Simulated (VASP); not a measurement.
**Energy of Ru along an even scaling of the cell**

System: Ru (Fm-3m, 1 atom in the cell).
Method: Kohn-Sham DFT of a periodic cell, PBE, VASP PAW PBE potentials, recommended, no spin polarisation (VASP 6.6.1).

The 7 runs differ only in the geometry, by an even scaling of the cell at fixed fractional positions. The structure derives from an entry of the Crystallography Open Database.

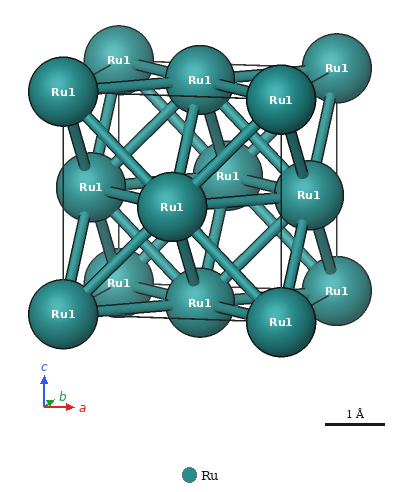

Figure 1. The structure of run 4 (ball-and-stick view of the cell 4 times as large as that of the calculation, set on its symmetry axes, seen slightly off an axis; atoms are numbered from 1 in the order of the input).

## INCAR of run 4
```
SYSTEM = Ru
ALGO = Normal ; EDIFF = 1E-7
ENCUT = 520 ; GGA = PE
ISIF = 2 ; ISMEAR = -1
LASPH = .True. ; LCHARG = .True.
LELF = .True. ; LREAL = .False.
LVHAR = .True. ; LWAVE = .False.
NBANDS = 13 ; NELM = 80
PREC = Accurate ; SIGMA = 0.05
```

## KPOINTS of run 4
```
k-points
0
Gamma
  12 12 12
  0 0 0
```

## POSCAR of run 4
```
Ru
1.0
    0.0000000000      1.9150000000      1.9150000000
    1.9150000000      0.0000000000      1.9150000000
    1.9150000000      1.9150000000      0.0000000000
Ru
1
Direct
    0.0000000000      0.0000000000      0.0000000000
```

Command:
```bash
cat potpaw_PBE.64/Ru_pv/POTCAR > POTCAR
mpirun -np 1 vasp_std > vasp.out
```

Run 6 has the same physical settings and fractional positions; its lattice vectors (Å) are:
```
   0.000000    1.940200    1.940200
   1.940200    0.000000    1.940200
   1.940200    1.940200    0.000000
```

## Results, with one run withheld

| run | volume per atom (Å³) | free energy per atom, from the lowest run given (meV) | pressure (GPa) |
| --- | --- | --- | --- |
| 1 | 13.203 | 29.16 | 15.74 |
| 2 | 13.484 | 8.23 | 8.06 |
| 3 | 13.765 | 0.00 | 1.24 |
| 4 | 14.045 | 3.02 | −4.81 |
| 5 | 14.326 | 16.06 | −10.16 |
| 6 | 14.607 | ? | ? |
| 7 | 14.888 | 67.63 | −19.11 |

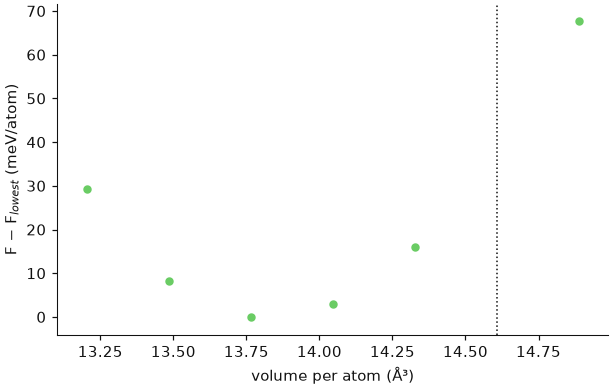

Figure 2. Free energy per atom of the runs given; the dotted line marks run 6.

Estimate the energy of run 6 from the others.

A cubic polynomial in V^(−2/3) (the Birch–Murnaghan form), fitted to the 6 runs given, misses them by at most 0.01 meV per atom. With x = V^(−2/3) − 0.17270 Å⁻², it reads F = 0.57046 − 1793.3 x + 9.8428e+05 x² + 2.7236e+06 x³ (meV per atom). At run 6 it gives 37.92 meV per atom, and the run itself gives 37.92. The slope of the fit gives a pressure −dF/dV of −14.80 GPa there, and the run prints −14.91 GPa. The two needn't agree exactly: the fit is approximate, and the printed stress carries an error of its own. The fit has its minimum at 13.824 Å³ per atom, where V d²F/dV² gives 308 GPa: the bulk modulus at this level, since symmetry fixes the shape and the positions.

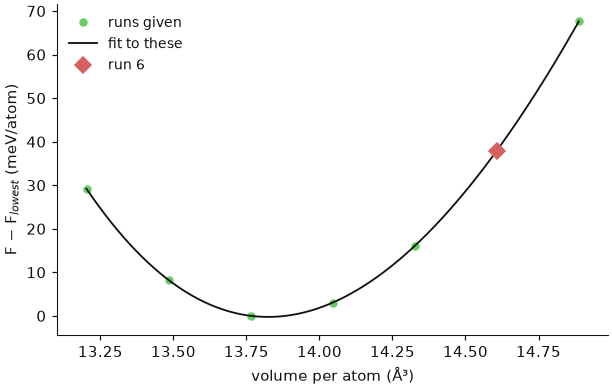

Figure 3. The fit and the withheld run.

## OSZICAR and lines of OUTCAR (run 6)
```
N       E                     dE             d eps       ncg     rms          rms(c)
DAV:   1     0.107692192101E+03    0.10769E+03   -0.84639E+03  1893   0.115E+03
DAV:   2    -0.842547320305E+01   -0.11612E+03   -0.11167E+03  2072   0.322E+02
DAV:   3    -0.979597553529E+01   -0.13705E+01   -0.13625E+01  2122   0.380E+01
DAV:   4    -0.980006744416E+01   -0.40919E-02   -0.40919E-02  2037   0.227E+00
DAV:   5    -0.980009435811E+01   -0.26914E-04   -0.26916E-04  2152   0.169E-01    0.106E+01
DAV:   6    -0.913811850866E+01    0.66198E+00   -0.11260E+00  1912   0.138E+01    0.240E+00
DAV:   7    -0.910191009265E+01    0.36208E-01   -0.63917E-02  2057   0.304E+00    0.654E-01
DAV:   8    -0.909831616108E+01    0.35939E-02   -0.40169E-03  1907   0.841E-01    0.198E-01
DAV:   9    -0.909821569834E+01    0.10046E-03   -0.16199E-04  2017   0.176E-01    0.234E-02
DAV:  10    -0.909821996544E+01   -0.42671E-05   -0.42903E-06  2007   0.227E-02    0.219E-03
DAV:  11    -0.909821958524E+01    0.38021E-06   -0.96932E-08  1437   0.412E-03    0.508E-04
DAV:  12    -0.909821958296E+01    0.22740E-08   -0.34171E-09   976   0.671E-04
   1 F= -.90982196E+01 E0= -.90948968E+01  d E =-.664564E-02
[... from OUTCAR:]
  free energy    TOTEN  =        -9.09821958 eV
  energy without entropy =       -9.09157394  energy(sigma->0) =       -9.09489676
 E-fermi :  11.4740     XC(G=0): -13.6698     alpha+bet :-18.6080
  free  energy   TOTEN  =        -9.0982195830 eV
  energy  without entropy=       -9.0915739443  energy(sigma->0) =       -9.09489676
```

Wall time of the runs: PBE single point, 8 s; PBE equation of state (6 runs), 7.8 to 13 s each. They ran on one MPI rank of Intel Xeon Platinum 8488C (Sapphire Rapids). The times give a sense of scale, and aren't a controlled comparison. The hosts were shared with other jobs, which can slow a run.
